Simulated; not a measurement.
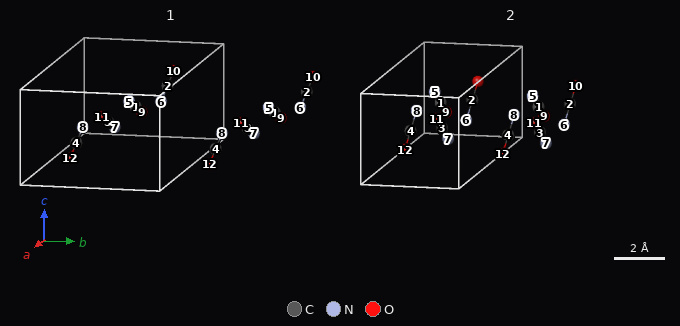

Two geometries of solid CNO (set up in Pnma), drawn at one scale. One is the start of a relaxation, the other its converged end. Style: ball-and-stick. Shown: the cell of the calculation, repeated 1 × 2 × 1 with one cell outlined, slightly off an axis.

Level of theory: DFT PBE+D3(BJ), scalar-relativistic, plane waves, PAW. Set-up: plane-wave cutoff 420 eV; k-point mesh 4 × 6 × 10; occupations gaussian; smearing width 0.1 eV; collinear spin; cell and atoms relaxed; force threshold 0.005 eV/Å; at most 80 steps.

Question: Which geometry has the lower energy?

Answer: Structure 2 is the relaxed one. The largest moves relative to the cell, 0.92 Å, are those of N5, N6, N7 and N8. N5 goes along [1 0 3]. By element the largest moves are N 0.92 Å, O 0.88 Å, C 0.84 Å. The drawn cell changes as follows: a 11.513 → 11.414 Å (−0.9 %), b 5.813 → 4.081 Å (−29.8 %), c 3.949 → 3.771 Å (−4.5 %); the volume changes by −33.6 %. Some distances before and after: C1–O9 1.193 → 1.165 Å, C1–N5 1.232 → 1.254 Å. The space group stays Pnma (No. 62). Over 26 accepted moves (32 points after the start) the energy falls by 3.139 eV per cell of the calculation. Largest force component: 0.35 eV/Å at the start, 0.0037 eV/Å at the end. Pressure: −0.95 GPa at the start and 0.00 GPa at the end. The line search rejected the trial steps at points 9, 12 of the run, counted from 0. The SCF was repeated 4 times at an unchanged geometry on a basis and grid sized afresh for the cell, which shifted the energy by 46.6 meV per cell of the calculation at most. The run took 23 min on 4 threads of Arm Neoverse V1 (shared host), peak memory 1.4 GiB.
